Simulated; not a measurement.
MnNi₃

```yaml
crystal:
  lattice:
    - [3.59300, 0.00000, 0.00000]
    - [0.00000, 3.59300, 0.00000]
    - [0.00000, 0.00000, 3.59300]
  atoms:
    - { symbol: Ni, position: [0.50000, 0.50000, 0.00000] }
    - { symbol: Ni, position: [0.50000, 0.00000, 0.50000] }
    - { symbol: Ni, position: [0.00000, 0.50000, 0.50000] }
    - { symbol: Mn, position: [0.00000, 0.00000, 0.00000] }
```

Space group Pm-3m; spin-polarised.

All numbers below come from an electronic-structure code, Kohn-Sham DFT of a periodic cell, revPBE, built-in PAW.

What will maps of the valence pseudo-density, electron localisation function and spin density show?

Mn–Ni (2.54 Å): ρ is about 0.3 e/Å³ halfway; the ELF is about 0.25 at the midpoint; no shared electron pair shows on this line.
The largest spin moments sit on Mn: +3.3 μB in one cell of 4 atoms, with smaller moments on Ni (up to +0.58 μB): parallel main moments, as the calculation's own cell holds one site of this kind. The cell of the calculation (4 atoms) carries 4.9 μB of net spin moment.

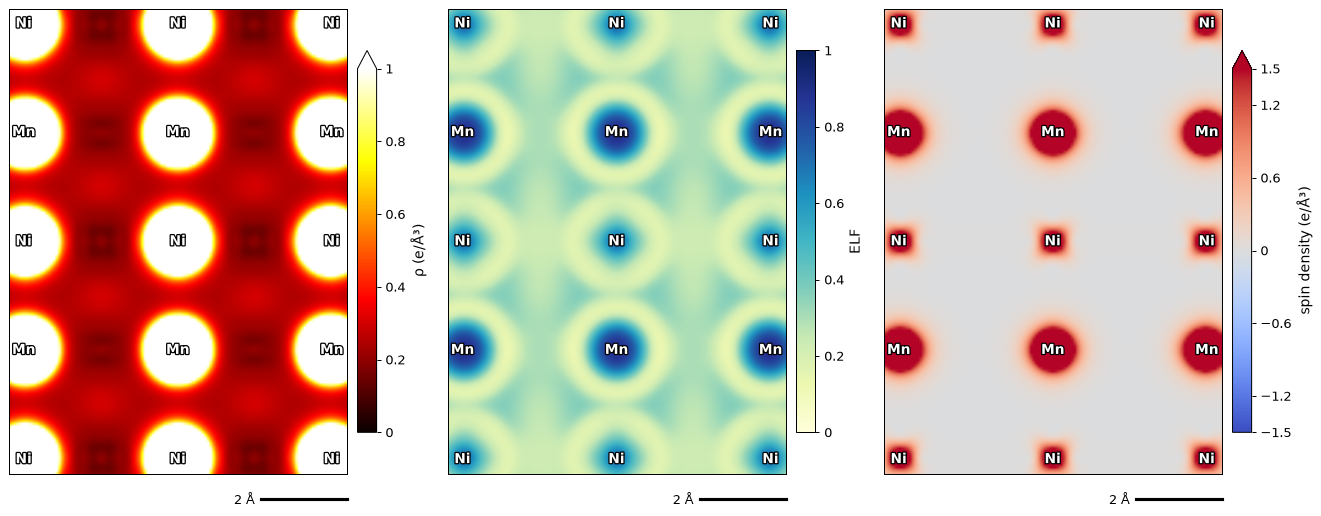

Computed valence pseudo-density, electron localisation function and spin density on the (101) plane of the conventional cell, in this order. 

Core electrons are frozen (PAW), and the valence fields are smoothed inside the atomic spheres.

Cost: the revPBE cell relaxation behind this (4 atoms in its input) took 16 s of wall time on 2 threads of Intel Xeon at 2.7 GHz, with a peak memory of 0.43 GiB. Launch command: `dft run input.yaml --threads 2 --pin off --max-ram 5632MiB --backend cpu --events-out ev --progress --plain --runs-dir out`. The host was shared with other jobs. The program was a development build.
